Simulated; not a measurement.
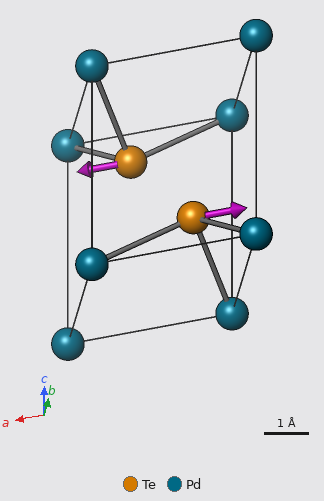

Lattice vibrations of solid Te₂Pd, space group P-3m1 (No. 164), at the zone centre. The optical levels lie at 80 (×2), 134, 170, 183 (×2) cm⁻¹. One mode is drawn. The purple arrows are the displacements of the atoms (eigenvector over the root of the mass), of arbitrary overall length and sign. The picture is a ball-and-stick view of the cell of the calculation, seen from a free direction.

Computed with an electronic-structure code, DFT PBEsol, scalar-relativistic, plane waves, PAW. Set-up: plane-wave cutoff 420 eV; k-point mesh 12 × 12 × 8; occupations fermi dirac; smearing width 0.15 eV; no spin polarisation.

The frequencies depend somewhat on the k-mesh and the smearing.

Q: To which level does it belong?

A: The level at 80 cm⁻¹. This is the E_g mode (doubly degenerate; one member of the set is drawn), the lowest optical level, Raman-active by symmetry. The Pd atoms stay at rest; all motion is along a; atoms of one kind move against one another, with no net shift of their sublattice.

Timing: the PBEsol phonon run behind this took 4.9 min on one thread of Arm Neoverse V2, with a peak memory of 2.2 GiB. Launch command: `dft run input.yaml --threads 1 --pin off --max-ram 4096MiB --backend cpu --events-out ev --progress --plain --runs-dir out`. The host was shared with other jobs. The program was a development build.
